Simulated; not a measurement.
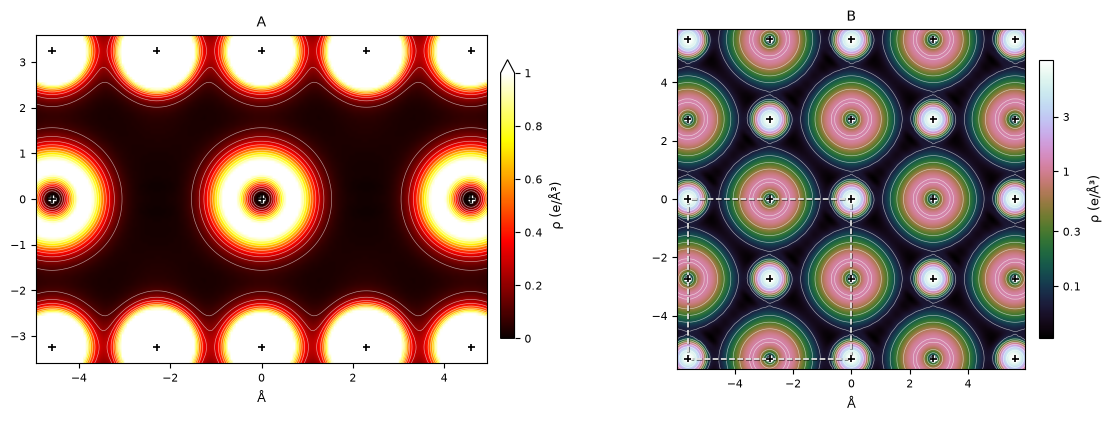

The valence electron density of 2 systems, each on a plane through atoms (crosses mark nuclei in the plane).

Theory: DFT, PBE, plane waves, PAW.

System 1: CsCaF$_{3}$, the (101) plane of the conventional cell. Space group Pm-3m; a cell that goes back to a database of computed crystals (as listed there, or changed since), not necessarily the ambient phase; started from the database structure prototype, which need not be the ambient phase; changed on purpose from its base cell (hydrostatic strain +1.6%).

```xyz
5
Lattice="4.5893 0.0000 0.0000 0.0000 4.5893 0.0000 0.0000 0.0000 4.5893" Properties=species:S:1:pos:R:3 pbc="T T T"
Cs    0.0000    0.0000    0.0000
Ca    2.2946    2.2946    2.2946
F     0.0000    2.2946    2.2946
F     2.2946    0.0000    2.2946
F     2.2946    2.2946    0.0000
```

System 2: LiBr, the (11̄0) plane of the conventional cell. Space group I4/mmm; started from the rocksalt prototype, which need not be the ambient phase; changed on purpose from its base cell (uniaxial x strain +2.5%).

```cif
data_structure
_symmetry_space_group_name_H-M 'P 1'
_symmetry_Int_Tables_number 1
_cell_length_a 3.8743
_cell_length_b 3.8743
_cell_length_c 5.6161
_cell_angle_alpha 90.000
_cell_angle_beta 90.000
_cell_angle_gamma 90.000
_cell_volume 84.30
loop_
_atom_site_label
_atom_site_type_symbol
_atom_site_fract_x
_atom_site_fract_y
_atom_site_fract_z
_atom_site_occupancy
Li1 Li 0.50000 0.50000 0.50000 1
Li2 Li 0.00000 0.00000 0.00000 1
Br1 Br 0.50000 0.50000 0.00000 1
Br2 Br 0.00000 0.00000 0.50000 1
```

Q: Match each panel to its system.

A: Panel A is system 1, CsCaF$_{3}$: the plane holds Cs, Ca and F. Ca–F (2.29 Å): the density is about 0.27 e/Å³ at the midpoint. Panel B is system 2, LiBr: the plane holds Li and Br. Li–Br (2.74 Å): ρ at the midpoint is about 0.2 e/Å³.

Cost: of two timed runs behind this (PBE single point; inputs of 2 to 5 atoms), the shorter took 0.76 s of wall time and the longer 1.3 s, on 4 threads of Arm Neoverse V1. Launch command: `dft run input.yaml --threads 4 --pin off --max-ram 4608MiB --backend cpu --events-out ev --progress --plain --runs-dir out`. The hosts were shared, and the program was a development build.
